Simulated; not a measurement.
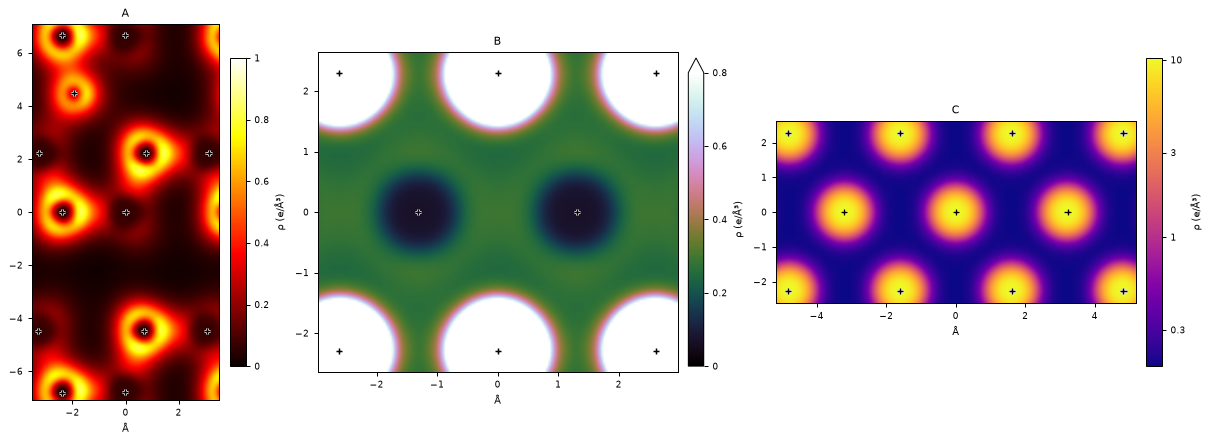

The valence pseudo-density of 3 systems, each on a plane through atoms (crosses mark nuclei in the plane).

Method: DFT PBE, scalar-relativistic, plane waves, PAW.

System 1: Ti, the (110) plane of the conventional cell. Space group Im-3m; computed pressure about 4 GPa in this cell; computed without spin polarisation.

```
Ti
1.0
     3.21736    0.00000    0.00000
     0.00000    3.21736    0.00000
     0.00000    0.00000    3.21736
Ti
2
Direct
  0.00000 0.00000 0.00000
  0.50000 0.50000 0.50000
```

System 2: Al$_{8}$BP$_{8}$ (cell with a defect), the (011) plane of the calculation cell. Spin-polarised.

```
Al P B
1.0
     0.00000    0.00000   -6.38084
     3.88762   -6.73356    0.00000
    -7.77524    0.00000    0.00000
Al P B
8 8 1
Direct
  0.00793 0.16278 0.32556
  0.01290 0.66667 0.33333
  0.00793 0.16278 0.83722
  0.00793 0.67444 0.83722
  0.50323 0.33793 0.16897
  0.50323 0.83103 0.16897
  0.49551 0.33333 0.66667
  0.50323 0.83103 0.66207
  0.63629 0.16121 0.32242
  0.63959 0.66667 0.33333
  0.63629 0.16121 0.83879
  0.63629 0.67758 0.83879
  0.13380 0.33458 0.16729
  0.13380 0.83271 0.16729
  0.12170 0.33333 0.66667
  0.13380 0.83271 0.66542
  0.70795 0.00000 0.00000
```

System 3: TiAl, the (011) plane of the conventional cell. Space group P4/mmm; a structure from a database of computed crystals, not necessarily the ambient phase; computed pressure about 40 GPa in this cell; computed without spin polarisation.

Which map belongs to which system?

Panel A is system 2, Al$_{8}$BP$_{8}$: the plane holds Al, P and B. Al–P (2.38 Å): ρ at the midpoint is about 0.51 e/Å³. Panel B is system 3, TiAl: the plane holds Ti and Al. Ti–Ti (2.62 Å): the density is about 0.29 e/Å³ at the midpoint. Panel C is system 1, Ti: the plane holds Ti. Ti–Ti (2.79 Å): the density is about 0.2 e/Å³ at the midpoint.

Cost: 3 timed runs behind this needed 4.5 to 34 s of wall time each, on 1 to 4 threads of Intel Xeon at 2.7 GHz. Among them: PBE relaxation, 28 s on 4 threads. Launch command of the longest: `dft run input.yaml --threads 1 --pin off --max-ram 2560MiB --backend cpu --events-out ev --progress --plain --runs-dir out`. The hosts were shared with other jobs. The program was a development build.
